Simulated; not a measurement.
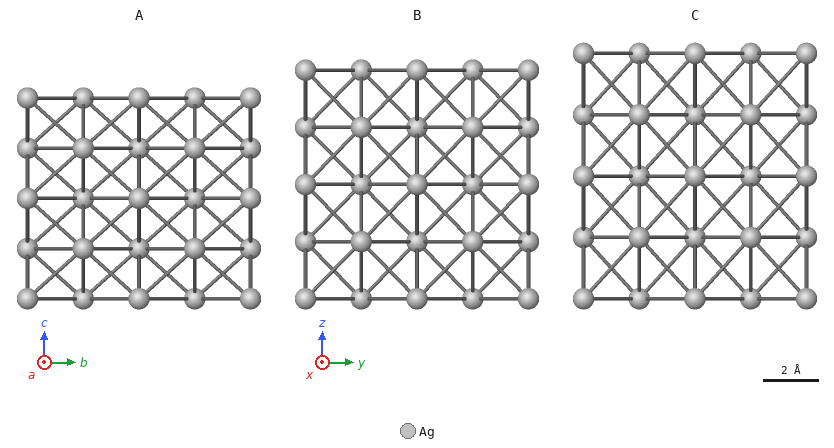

A scan of a crystal of Ag (Fm-3m) along one coordinate. x, y and z are the Cartesian axes of the input. The picture is a ball-and-stick view of the conventional cell (4 times the calculation's cell), repeated 2 × 2 × 2 with one cell outlined, seen along the a axis. Lengths and directions refer to the drawn axes.

These are results of an electronic-structure code, DFT r2SCAN, scalar-relativistic, plane waves, PAW, not measurements. (plane-wave cutoff 500 eV; k-point mesh 20 × 20 × 20; occupations gaussian; smearing width 0.15 eV; no spin polarisation). Energies (free energies at the smearing named) are counted from the cell as listed in its source, which wasn't relaxed.

### What is being scanned?

The cell is strained along z alone, with the atoms kept at their fractional coordinates. In the frames the strain is −0.10 (A), 0.025 (B), 0.10 (C). Their energies are 105.1 meV/atom, 0.6 meV/atom, 44.9 meV/atom.

Run times: 10 of the runs behind this (r2SCAN single point) took 10 to 23 s of wall time each (median 13 s), on one thread of AMD EPYC 7R43 (Zen 3) or Intel Xeon Platinum 8488C (Sapphire Rapids). The hosts were shared with other jobs. The program was a development build.
